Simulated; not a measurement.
Geometry relaxation of HfC₄₇ (part 3 of 3)

HfC₄₇ (defect cell, 48 atoms in the cell); DFT PBE, scalar-relativistic, plane waves, PAW, spin-polarised; cutoff 420 eV, 2×2×2 k-mesh, Gaussian smearing of 0.05 eV, collinear spins. The structure derives from an entry of the Crystallography Open Database.

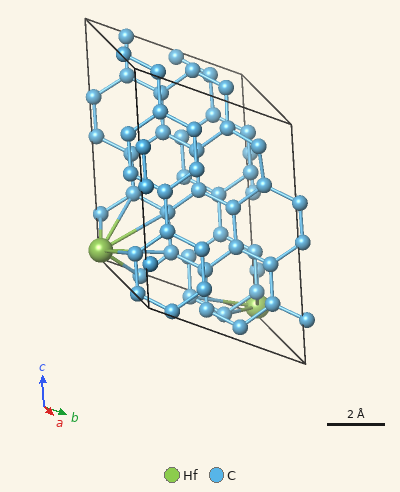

*The geometry at step 9 of the log (ball-and-stick view of the cell of the calculation, seen slightly off an axis).*

Trajectory as extended XYZ (Å, eV, eV/Å), 4 of the 13 frames kept, from step=1 to step=13:
```
48
Lattice="3.7050 -2.1391 -6.7900 3.7050 -2.1391 6.7900 -7.4100 -4.2782 0.0000" Properties=species:S:1:pos:R:3:forces:R:3 step=1 energy=-27478.55105
Hf    0.0226   -0.0093   -0.0382   -3.6755   0.9700  -8.3645
C     3.7050   -2.1391    0.0000   -0.3365   0.3985   0.4264
C    -1.2551   -6.4548    0.0436    0.5834   3.3734   0.1225
C    -4.9536   -4.2213    0.0013    4.2138  -3.7780   1.0380
C    -2.4700   -4.2782    0.0000    0.0665  -0.4594   0.4712
C     1.2720   -6.4626    0.0140   -0.3447   6.0126   0.6008
C    -3.7050   -2.1391    0.0000   -0.1774  -0.0332   0.7427
C     0.0000   -4.2782    0.0000    0.0173   0.1996   0.7732
C     2.4700   -4.2782    0.0000   -0.3666  -0.1449   0.5373
C    -1.2732   -2.1373    0.0063    0.9294  -0.5896   0.5765
C     1.2281   -2.1774   -0.0130    0.8091   0.7171   1.1201
C     4.9094   -4.2503   -0.0142   -1.6385  -2.1534   0.5635
C     3.7050   -2.1391   -3.3950   -0.0230   0.0242   0.2118
C     3.7050   -2.1391    3.3950   -0.0437   0.0211   0.8620
C    -1.2350   -6.4172    3.3950    0.0286   0.0149   0.5698
C    -1.2350   -6.4172   -3.3950   -0.0130   0.0735   0.5625
C    -2.4700   -4.2782    3.3950    0.0311   0.0643   0.5424
C    -2.4700   -4.2782   -3.3950    0.0293   0.0186   0.5851
C     0.0000   -4.2782   -3.3950    0.0464  -0.0115   0.5542
C     0.0000   -4.2782    3.3950    0.0363  -0.0260   0.5596
C     2.4700   -4.2782    3.3950   -0.0285  -0.0415   0.5393
C     2.4700   -4.2782   -3.3950    0.0093  -0.0208   0.5805
C     1.2350   -2.1391    3.3950   -0.0499  -0.0214   0.5686
C     1.2350   -2.1391   -3.3950    0.0159  -0.0237   0.5583
C     1.2497   -0.6761    0.0903   37.4940 -17.5331   3.5084
C     4.9009   -2.8595    0.0132    0.3923   1.1738  -0.1128
C     0.0509   -7.0770    0.0598   -0.5078  29.3743   2.4650
C    -3.7050   -4.9912    0.0339   -0.5985   1.5273  -0.6963
C    -1.2350   -4.9912    0.0340   -0.7416  -1.3078  -0.3964
C    -1.2179   -4.9836   -6.7188    1.4990   0.9330  -0.8482
C    -2.4700   -2.8521    0.0340   -0.1080  -0.0554  -0.5762
C     1.2350   -4.9912    0.0340    0.9700  -0.8787  -0.6920
C     3.7050   -4.9912    0.0339   -0.1164   0.7523  -0.6612
C    -0.0091   -2.8516    0.0695   -0.6038  -1.1136  -1.0815
C     2.4700   -2.8521    0.0340   -0.7007  -0.3222  -0.7527
C     2.4721   -2.8021   -6.7802  -37.0651 -17.0912   1.0785
C     2.4700   -1.4261   -3.3611   -0.1119   0.0496  -0.5797
C     2.4700   -1.4261    3.4289   -0.1395   0.0684  -0.4904
C    -2.4700   -5.7042    3.4289    0.1557   0.0817  -0.4760
C    -2.4700   -5.7042   -3.3611    0.1470   0.0678  -0.5629
C     0.0000   -5.7042   -3.3610   -0.0003   0.0654  -0.5629
C     0.0000   -5.7042    3.4290    0.0063   0.0601  -0.5612
C    -1.2350   -3.5651   -3.3611    0.0158  -0.0102  -0.5596
C    -1.2350   -3.5651    3.4289    0.0158  -0.0140  -0.5567
C     1.2350   -3.5651    3.4289   -0.0553  -0.0324  -0.5688
C     1.2350   -3.5651   -3.3611   -0.0529  -0.0349  -0.5585
C     3.7050   -3.5651   -3.3610   -0.0038  -0.1681  -0.5781
C     3.7050   -3.5651    3.4290   -0.0096  -0.1764  -0.4817
48
Lattice="3.7050 -2.1391 -6.7900 3.7050 -2.1391 6.7900 -7.4100 -4.2782 0.0000" Properties=species:S:1:pos:R:3:forces:R:3 step=5 energy=-27505.89998
Hf    0.0208   -0.0563   -0.6603    0.5015   0.2120  -4.9551
C     3.7246   -2.1403    0.0088   -0.0352  -0.0571  -0.1777
C    -1.2594   -6.3351    0.0654   -0.0421  -0.0784   0.2550
C    -4.8146   -4.2828    0.0799   -0.4207   0.3539   0.4244
C    -2.4601   -4.2810    0.0006   -0.0415   0.1189  -0.2309
C     1.2747   -6.3135    0.0707   -0.0918  -0.4649   0.3570
C    -3.7253   -2.1445    0.0184    0.0887   0.0431  -0.1605
C    -0.0022   -4.2483    0.0207   -0.0187   0.0466  -0.1664
C     2.4560   -4.2669   -0.0009    0.0466   0.1375  -0.2620
C    -1.3130   -2.2058    0.0453    0.0991   0.0676   0.3709
C     1.2957   -2.1969    0.0635    0.0795   0.2275   0.4490
C     4.8033   -4.2854    0.0354    0.2064   0.3600   0.4102
C     3.7045   -2.1385   -3.3923   -0.0151  -0.0100   0.0600
C     3.7040   -2.1381    3.4434    0.0234  -0.0168  -0.0659
C    -1.2325   -6.4168    3.4142    0.0692  -0.0133  -0.0022
C    -1.2366   -6.4136   -3.3757   -0.0575   0.0338  -0.0031
C    -2.4683   -4.2748    3.4141    0.0392   0.0601   0.0135
C    -2.4692   -4.2780   -3.3778   -0.0004  -0.0097  -0.0430
C     0.0009   -4.2783   -3.3781    0.0027  -0.0603  -0.0238
C     0.0007   -4.2787    3.4118    0.0420   0.0092  -0.0224
C     2.4681   -4.2808    3.4137   -0.0473  -0.0644   0.0114
C     2.4702   -4.2785   -3.3786    0.0015   0.0121  -0.0487
C     1.2317   -2.1392    3.4135   -0.0592   0.0308  -0.0061
C     1.2365   -2.1410   -3.3762    0.0608  -0.0578  -0.0022
C     1.5598   -0.8594    0.2555   -3.7381   1.2696   1.3460
C     4.9242   -2.8408    0.0218    0.3231  -0.1859   0.2073
C     0.0160   -6.8213    0.1932   -0.3051  -3.3874   0.9648
C    -3.6369   -4.9956    0.0073    0.5737  -0.4214  -0.1466
C    -1.2468   -4.9463    0.0139    0.2340   0.5801  -0.1315
C    -1.2165   -4.9751   -6.7461   -0.4297  -0.2910   0.1949
C    -2.5095   -2.8934    0.0109   -0.4218  -0.3025  -0.1459
C     1.2489   -4.9281    0.0126   -0.3316   0.4781  -0.0423
C     3.6291   -4.9973    0.0103   -0.4613  -0.2592  -0.1530
C    -0.0051   -2.8484    0.0347    0.0292   0.3573   0.1597
C     2.5024   -2.8813   -0.0039    0.4608  -0.2922  -0.2001
C     2.1312   -3.0078   -6.6654    3.7454   1.3834   1.4137
C     2.4704   -1.4261   -3.3831    0.1088  -0.0621   0.0109
C     2.4645   -1.4227    3.4229   -0.1247   0.0802   0.0651
C    -2.4657   -5.7012    3.4253    0.0674   0.0430   0.0864
C    -2.4700   -5.7027   -3.3824   -0.0778  -0.0387   0.0063
C     0.0002   -5.7017   -3.3781   -0.0002   0.0775   0.0258
C     0.0014   -5.7034    3.4105   -0.0053  -0.0157   0.0096
C    -1.2346   -3.5663   -3.3786   -0.0334   0.0216   0.0146
C    -1.2337   -3.5648    3.4113   -0.0330   0.0230   0.0123
C     1.2333   -3.5662    3.4112   -0.0450  -0.0244   0.0198
C     1.2352   -3.5665   -3.3800    0.0324   0.0220   0.0054
C     3.7037   -3.5653   -3.3834   -0.0018   0.1095   0.0057
C     3.7046   -3.5696    3.4252    0.0031  -0.0449   0.0900
48
Lattice="3.7050 -2.1391 -6.7900 3.7050 -2.1391 6.7900 -7.4100 -4.2782 0.0000" Properties=species:S:1:pos:R:3:forces:R:3 step=9 energy=-27509.28079
Hf    0.0248   -0.4981   -1.2632   -0.1116  -0.3630   0.1917
C     3.7365   -2.2690    0.1324    0.0427   0.0120   0.0489
C    -1.2104   -6.5223   -0.0219    0.1470  -0.0070  -0.0179
C    -4.8776   -4.4050    0.1874   -0.0423  -0.0575   0.0132
C    -2.4450   -4.4047    0.1632    0.0872  -0.0692   0.0620
C     1.2438   -6.5237   -0.0030   -0.1136   0.0102  -0.0389
C    -3.7017   -2.2692    0.1670   -0.0890   0.0061  -0.0146
C     0.0169   -4.3889    0.1027   -0.0009   0.0980  -0.0228
C     2.4792   -4.4055    0.1642   -0.0823  -0.0687   0.0778
C    -1.2491   -2.2727    0.2334   -0.0302   0.0155   0.0175
C     1.2843   -2.2744    0.2233    0.0087   0.0492   0.0244
C     4.9122   -4.4046    0.1828    0.0501  -0.0178  -0.0114
C     3.6879   -1.9967   -3.3886   -0.0284  -0.0316   0.0175
C     3.6854   -1.9896    3.2213   -0.0208   0.0679  -0.0624
C    -1.2470   -6.2726    3.3614   -0.0139   0.0399  -0.0219
C    -1.2565   -6.2652   -3.4301   -0.0233  -0.0361   0.0014
C    -2.4851   -4.1259    3.3550    0.0185  -0.0583   0.0438
C    -2.4882   -4.1354   -3.3890    0.0666  -0.0057   0.0228
C    -0.0173   -4.1371   -3.4087   -0.0090  -0.0136  -0.0191
C    -0.0185   -4.1365    3.4002    0.0056  -0.0365   0.0198
C     2.4441   -4.1412    3.3386    0.0370   0.0455  -0.0152
C     2.4524   -4.1345   -3.3784   -0.0508   0.0095   0.0257
C     1.2103   -1.9933    3.3703    0.0063   0.0313  -0.0086
C     1.2244   -2.0016   -3.4446   -0.0351   0.0575  -0.0676
C     1.3490   -0.8674    0.2047    0.4645  -0.0944  -0.1275
C     4.9528   -2.9723    0.0733    0.0717   0.0174  -0.0522
C     0.0185   -7.1832   -0.2747    0.0125   0.5518   0.2442
C    -3.6565   -5.1201    0.1633   -0.1764   0.0298   0.0802
C    -1.2119   -5.1046    0.1007   -0.0038  -0.1579  -0.0072
C    -1.2140   -5.1115   -6.6906   -0.0571   0.0488  -0.0686
C    -2.4715   -2.9948    0.2061    0.1304   0.0855   0.0237
C     1.2454   -5.1054    0.1126    0.0141  -0.1553  -0.0407
C     3.6916   -5.1204    0.1798    0.1765   0.0344   0.0720
C     0.0172   -2.9715    0.1702   -0.0097  -0.0123  -0.0076
C     2.5063   -2.9955    0.1829   -0.1062   0.0819   0.0423
C     2.3911   -3.0052   -6.5917   -0.3824  -0.1076  -0.1691
C     2.4586   -1.2865   -3.4151    0.0264   0.0461  -0.0277
C     2.4434   -1.2759    3.3207    0.0245   0.0131  -0.0331
C    -2.4812   -5.5553    3.3155    0.0102   0.0427  -0.0534
C    -2.4882   -5.5606   -3.3900    0.0793   0.0159  -0.0333
C    -0.0177   -5.5548   -3.4289   -0.0115  -0.0069   0.0565
C    -0.0172   -5.5610    3.3975   -0.0286   0.0434  -0.0007
C    -1.2559   -3.4265   -3.4077   -0.0271  -0.0959   0.0250
C    -1.2533   -3.4212    3.3998   -0.0331  -0.0104   0.0284
C     1.2114   -3.4256    3.3723   -0.0527   0.0434   0.0425
C     1.2203   -3.4262   -3.4006    0.0318  -0.0860   0.0403
C     3.6863   -3.4207   -3.3802    0.0226   0.0082  -0.0380
C     3.6865   -3.4304    3.2492    0.0052  -0.0130  -0.2618
48
Lattice="3.7050 -2.1391 -6.7900 3.7050 -2.1391 6.7900 -7.4100 -4.2782 0.0000" Properties=species:S:1:pos:R:3:forces:R:3 step=13 energy=-27509.31738
Hf    0.0059   -0.5376   -1.2854   -0.0246   0.0187  -0.0292
C     3.7414   -2.3003    0.1543   -0.0125   0.0023   0.0227
C    -1.2030   -6.5533   -0.0064   -0.0120  -0.0140  -0.0139
C    -4.8679   -4.4341    0.1770    0.0047  -0.0027   0.0086
C    -2.4377   -4.4394    0.1957   -0.0130   0.0030   0.0180
C     1.2454   -6.5542   -0.0032    0.0037  -0.0030   0.0113
C    -3.7003   -2.3005    0.1851    0.0160   0.0018  -0.0067
C     0.0206   -4.4178    0.1138    0.0045  -0.0114  -0.0237
C     2.4792   -4.4397    0.1904    0.0158   0.0082   0.0072
C    -1.2490   -2.3059    0.2293    0.0024  -0.0117   0.0310
C     1.2906   -2.3056    0.2056   -0.0091  -0.0101   0.0135
C     4.9101   -4.4337    0.1941   -0.0025   0.0132  -0.0493
C     3.6845   -1.9644   -3.4005    0.0128   0.0019   0.0087
C     3.6825   -1.9560    3.2005    0.0103   0.0096   0.0016
C    -1.2490   -6.2390    3.3489   -0.0195   0.0107  -0.0082
C    -1.2589   -6.2352   -3.4283   -0.0027   0.0051   0.0140
C    -2.4880   -4.0966    3.3741   -0.0014   0.0115  -0.0034
C    -2.4891   -4.1038   -3.3853    0.0031   0.0006  -0.0001
C    -0.0200   -4.1072   -3.4026    0.0014  -0.0008  -0.0130
C    -0.0210   -4.1045    3.4135   -0.0118   0.0021  -0.0172
C     2.4430   -4.1079    3.3200   -0.0246  -0.0113  -0.0267
C     2.4482   -4.1027   -3.3702    0.0061  -0.0029   0.0032
C     1.2067   -1.9600    3.3582    0.0147   0.0042   0.0143
C     1.2202   -1.9686   -3.4752    0.0124   0.0115  -0.0410
C     1.3721   -0.9046    0.1418    0.0279   0.0148   0.0175
C     4.9580   -3.0016    0.0874    0.0178  -0.0083  -0.0009
C     0.0212   -7.2078   -0.2685    0.0018  -0.0183  -0.0104
C    -3.6525   -5.1509    0.1911    0.0094   0.0021  -0.0055
C    -1.2062   -5.1384    0.1226    0.0155   0.0021   0.0079
C    -1.2113   -5.1407   -6.6932   -0.0123   0.0033  -0.0160
C    -2.4675   -3.0283    0.2273   -0.0054   0.0020  -0.0207
C     1.2479   -5.1391    0.1234   -0.0203   0.0033  -0.0131
C     3.6940   -5.1510    0.2072   -0.0054   0.0002   0.0316
C     0.0204   -3.0002    0.1653    0.0038   0.0082  -0.0060
C     2.5089   -3.0278    0.1982    0.0035  -0.0057   0.0044
C     2.3759   -3.0435   -6.6175   -0.0068   0.0152   0.0082
C     2.4564   -1.2526   -3.4392   -0.0171  -0.0069   0.0031
C     2.4414   -1.2442    3.3076   -0.0181  -0.0049   0.0032
C    -2.4840   -5.5228    3.3079    0.0115  -0.0211   0.0090
C    -2.4893   -5.5290   -3.3925   -0.0050  -0.0054  -0.0202
C    -0.0204   -5.5253   -3.4122    0.0013  -0.0020   0.0107
C    -0.0195   -5.5285    3.4001    0.0050   0.0038   0.0110
C    -1.2578   -3.3962   -3.4093   -0.0015   0.0000   0.0197
C    -1.2570   -3.3902    3.4205    0.0079  -0.0042   0.0022
C     1.2078   -3.3919    3.3684    0.0098  -0.0046   0.0260
C     1.2174   -3.3954   -3.4030   -0.0056  -0.0063   0.0049
C     3.6832   -3.3883   -3.3880   -0.0105  -0.0008  -0.0196
C     3.6832   -3.3981    3.1962    0.0184  -0.0029   0.0316
```

This output came from the following input.

The input:
```yaml
crystal:
  lattice:
    - [3.705, -2.139083, -6.79]
    - [3.705, -2.139083, 6.79]
    - [-7.41, -4.278165, 0.0]
  atoms:
    - { symbol: Hf, position: [0.0054214103, -0.0002036028, -0.0004422569], spin: 0.5 }
    - { symbol: C, position: [0.5, 0.5, 0.0] }
    - { symbol: C, position: [0.6664890553, 0.6729170432, 0.8390771398] }
    - { symbol: C, position: [0.1590053356, 0.1591973631, 0.8275984967] }
    - { symbol: C, position: [0.333333, 0.333334, 0.666667] }
    - { symbol: C, position: [0.8400908273, 0.8421589709, 0.6694685333] }
    - { symbol: C, position: [0.0, 0.0, 0.5] }
    - { symbol: C, position: [0.5, 0.5, 0.5] }
    - { symbol: C, position: [0.666667, 0.666666, 0.333333] }
    - { symbol: C, position: [0.1634127067, 0.1643430659, 0.3356997262] }
    - { symbol: C, position: [0.3383039501, 0.3363847366, 0.1716133753] }
    - { symbol: C, position: [0.8290582605, 0.8269652927, 0.1654791823] }
    - { symbol: C, position: [0.75, 0.25, 0.0] }
    - { symbol: C, position: [0.25, 0.75, 0.0] }
    - { symbol: C, position: [0.416667, 0.916666, 0.833333] }
    - { symbol: C, position: [0.916667, 0.416666, 0.833333] }
    - { symbol: C, position: [0.083333, 0.583334, 0.666667] }
    - { symbol: C, position: [0.583333, 0.083334, 0.666667] }
    - { symbol: C, position: [0.75, 0.25, 0.5] }
    - { symbol: C, position: [0.25, 0.75, 0.5] }
    - { symbol: C, position: [0.416667, 0.916666, 0.333333] }
    - { symbol: C, position: [0.916667, 0.416666, 0.333333] }
    - { symbol: C, position: [0.083333, 0.583334, 0.166667] }
    - { symbol: C, position: [0.583333, 0.083334, 0.166667] }
    - { symbol: C, position: [0.1566913387, 0.1699948887, -0.0053037041], spin: 0.5 }
    - { symbol: C, position: [0.6639229671, 0.6658719106, 0.0035008075] }
    - { symbol: C, position: [0.8261353807, 0.834941249, 0.8236743663], spin: 0.5 }
    - { symbol: C, position: [0.330834, 0.335833, 0.833333] }
    - { symbol: C, position: [0.4975, 0.502501, 0.666667] }
    - { symbol: C, position: [0.9950262401, 0.0055150409, 0.6646302734] }
    - { symbol: C, position: [0.164167, 0.169167, 0.5] }
    - { symbol: C, position: [0.664167, 0.669167, 0.5] }
    - { symbol: C, position: [0.830834, 0.835833, 0.333333] }
    - { symbol: C, position: [0.3275366957, 0.3377680804, 0.3338853028] }
    - { symbol: C, position: [0.4975, 0.502501, 0.166667] }
    - { symbol: C, position: [0.9935760365, -0.0049773427, 0.1606859049], spin: 0.5 }
    - { symbol: C, position: [0.580833, 0.085833, 0.0] }
    - { symbol: C, position: [0.080833, 0.585833, 0.0] }
    - { symbol: C, position: [0.2475, 0.752499, 0.833333] }
    - { symbol: C, position: [0.7475, 0.252499, 0.833333] }
    - { symbol: C, position: [0.914166, 0.419167, 0.666667] }
    - { symbol: C, position: [0.414166, 0.919167, 0.666667] }
    - { symbol: C, position: [0.580833, 0.085833, 0.5] }
    - { symbol: C, position: [0.080833, 0.585833, 0.5] }
    - { symbol: C, position: [0.2475, 0.752499, 0.333333] }
    - { symbol: C, position: [0.7475, 0.252499, 0.333333] }
    - { symbol: C, position: [0.914166, 0.419167, 0.166667] }
    - { symbol: C, position: [0.414166, 0.919167, 0.166667] }
magnetization:
  spin_polarized: true
basis:
  ecutwfc: 420
  fft_grid_basis: typed
kpoints:
  mp_grid: { grid: [2, 2, 2] }
hamiltonian:
  xc: pbe
  pseudopotentials: { kind: paw }
scf:
  occupations: { method: gaussian, width: 0.05 }
output:
  forces: true
  stress: false
  eigenvalues: false
  bader: false
  write_density: false
  volumetric_format: npy
  populations: true
relax:
  adjacent_minimum: "off"
  max_steps: 30
  f_tol: 0.05
```

Launch command:
```bash
dft run input.yaml --threads 4 --pin off --max-ram 10240MiB --backend cpu --events-out ev --progress --plain --runs-dir out
```

Summary:

```tsv
quantity	value
outcome	converged
electrons treated	214
free energy	−27509.3174 eV
Fermi energy	7.673 eV
net moment of the cell	0.00 μB
integrated absolute moment	0.00 μB
final volume	430.50 Å³
largest force (length of the vector) at the end	0.051 eV/Å
hardware	4 threads of Arm Neoverse N1, 98 GiB of memory available, shared host
wall time	14 min (CPU time 53 min)
peak memory	2.2 GiB
```

Remarks:

Warnings of the run: starting moments were lost or changed. Spin–orbit coupling is left out, which matters for Hf.
